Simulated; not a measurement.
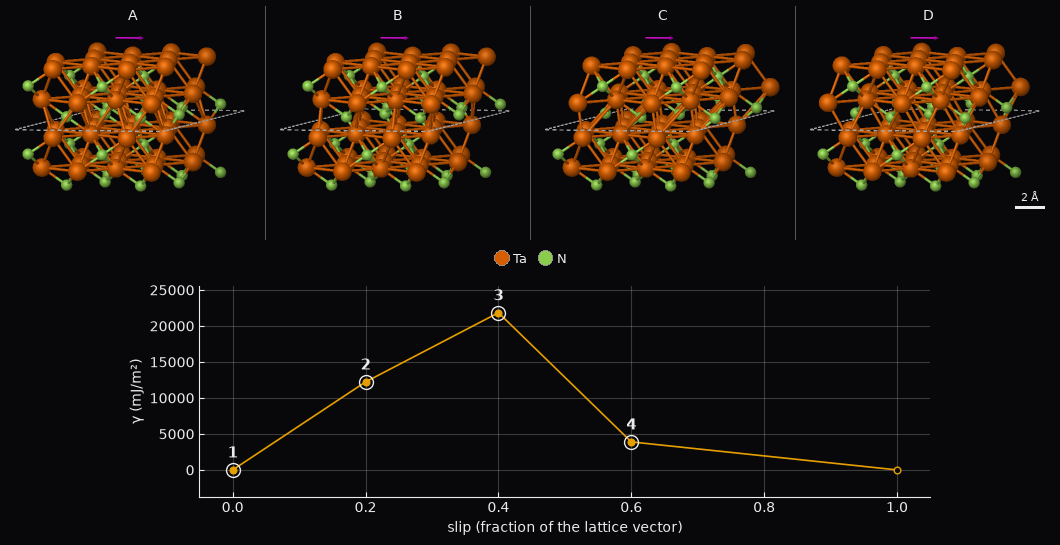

A scan of solid Ta2N (P-31m): the crystal above a cut along the (0 0 1) plane of the conventional cell (between a plane of Ta below and one of N above, 1.24 Å apart) is slid rigidly by fractions of an in-plane lattice vector 5.26 Å long (a generalised stacking fault). One cut stands in each cell, which starts 9.8 Å high; nothing is relaxed, and the dashed outline marks the cut, the arrow on top the direction of slip. The frames are shuffled; the numbered points of the plot belong to them. Hollow markers are points alike by symmetry, not computed again. The picture is a ball-and-stick view of the layers on both sides of the cut, seen from the side, nearly along the cut plane.

Method: DFT PBEsol, scalar-relativistic, plane waves, PAW. Set-up: plane-wave cutoff 420 eV; k-point mesh 9 × 9 × 4; occupations gaussian; smearing width 0.15 eV; no spin polarisation. Energies (free energies at the smearing named) are counted from the relaxed crystal.

> Match the frames to the points.

Point 1 is frame A (the slip 0.00, 0 mJ/m²); 2 is frame B (the slip 0.20, 12224 mJ/m²); 3 is frame D (the slip 0.40, 21839 mJ/m²); 4 is frame C (the slip 0.60, 3891 mJ/m²). The curve starts and ends at zero, since a full lattice vector restores the crystal. Its highest computed point is 21839 mJ/m² at slip 0.40. The points are too sparse to place its extrema closely. Relaxation across the fault would lower the values.

Timing: 4 of the runs behind this (PBEsol single point; inputs of 18 atoms) took 28 s to 1.8 min of wall time each, on 2 threads of Intel Xeon Platinum 8375C (Ice Lake). Launch command: `dft run input.yaml --threads 2 --pin off --max-ram 5120MiB --backend cpu --events-out ev --progress --plain --runs-dir out`. The hosts were shared, so the times are rough. The program was a development build.
